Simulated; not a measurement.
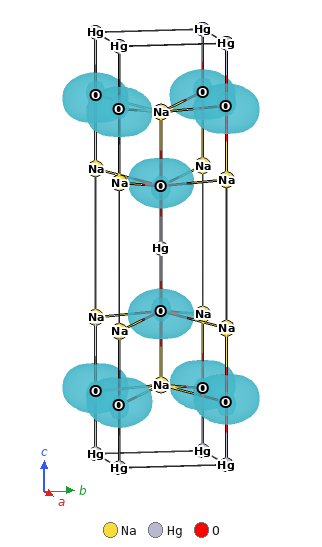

The picture shows: Na₂HgO₂. Isosurface of the ELF at 0.65 (cyan), seen slightly off an axis. Only the valence region is drawn (cores and ρ < 0.01 e/Å³ removed). Sticks mark near contacts.

Space group I4/mmm.

Method: DFT PBE, scalar-relativistic, plane waves, PAW.

In a PAW calculation such maps are meaningful between the atoms, not at the nuclei.

Q: Describe the localisation domains.

A: The surface consists of four regions wrapped around O (the valence shell of each), counted in one cell of 10 atoms. Any copies at cell faces, edges or corners count once. Profiles from the grid: Hg–O (1.99 Å): the ELF peaks at about 0.75 in the valence shell of O, 0.6 Å from its nucleus, and is about 0.25 at the midpoint (no localised pair shows between them). Na–O (2.36 Å): the ELF is about 0.10 at the midpoint (a largely ionic contact).

Q: Metal or insulator at this level of theory?

A: It is gapped, with a Kohn–Sham gap of 1.8 eV on the k-point mesh, an upper bound to the gap of this method.

Timing: the PBE cell relaxation behind this (5 atoms in its input) needed 72 s of wall time on one thread of AMD EPYC 9R45 (Zen 5). Command: `dft run input.yaml --threads 1 --pin off --max-ram 2560MiB --backend cpu --events-out ev --progress --plain --runs-dir out`. The host was shared, so the time is rough. The program was a development build.
